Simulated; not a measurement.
System: wurtzite AgI, space group P6_3mc, 4 atoms in the cell.

```cif
data_structure
_symmetry_space_group_name_H-M 'P6_3mc'
_symmetry_Int_Tables_number 186
_cell_length_a 4.5900
_cell_length_b 4.5900
_cell_length_c 7.5200
_cell_angle_alpha 90.000
_cell_angle_beta 90.000
_cell_angle_gamma 120.000
_cell_volume 137.21
loop_
_atom_site_label
_atom_site_type_symbol
_atom_site_symmetry_multiplicity
_atom_site_Wyckoff_symbol
_atom_site_fract_x
_atom_site_fract_y
_atom_site_fract_z
_atom_site_occupancy
I1 I 2 b 0.33333 0.66667 0.50000 1
Ag1 Ag 2 b 0.33333 0.66667 0.13000 1
```

PBE, built-in PAW, no spin polarisation, no spin-orbit coupling, 7×7×4 k mesh, 420 eV cutoff, Fermi-Dirac smearing of 0.05 eV.

Predict the main features of the band structure and density of states. The path is Γ–M–K–Γ–A–L–H–A|L–M|K–H.

A semiconductor. The gap along this path is 1.38 eV and direct: both edges lie at Γ. Two bands meet at the valence-band top at Γ: it is doubly degenerate (spin aside). The next level lies only 0.03 eV lower. The direct gaps are 4.48 eV at L, 3.08 eV at A and 1.38 eV at Γ. Within the window shown, the tallest peak of the filled states lies 3.0 eV under the valence-band top, at about 15 states per eV and cell.

Spin-orbit coupling is left out, which matters for I. LDA, GGA and most meta-GGA functionals understate gaps.

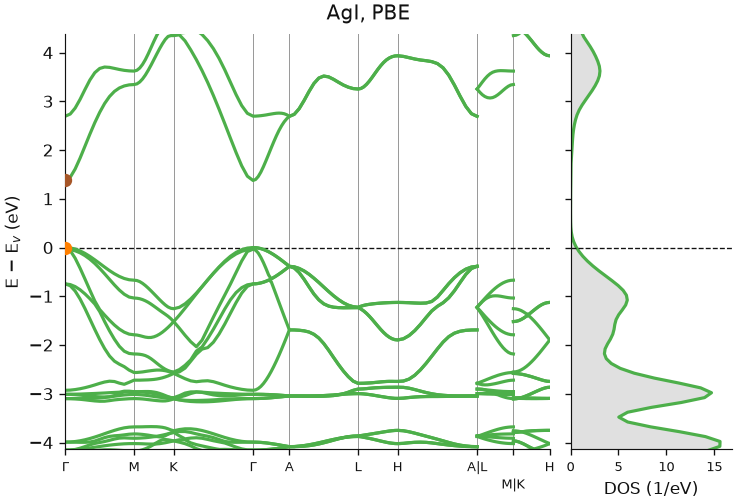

Band structure and density of states. Energies are counted from the top of the valence band. The DOS curve is built from the levels of the k mesh with Gaussians 0.55 eV wide, which also blur the band edges; ripples of that width can come from the mesh.

Timing: a run of the PBE band structure behind this (4 atoms in its input) took 43 s (wall time) on one thread of Intel Xeon at 2.3 GHz. Command: `dft run input.yaml --threads 1 --pin off --max-ram 3584MiB --backend cpu --events-out ev --progress --plain --runs-dir out`. The host was shared with other jobs. The program was a development build.
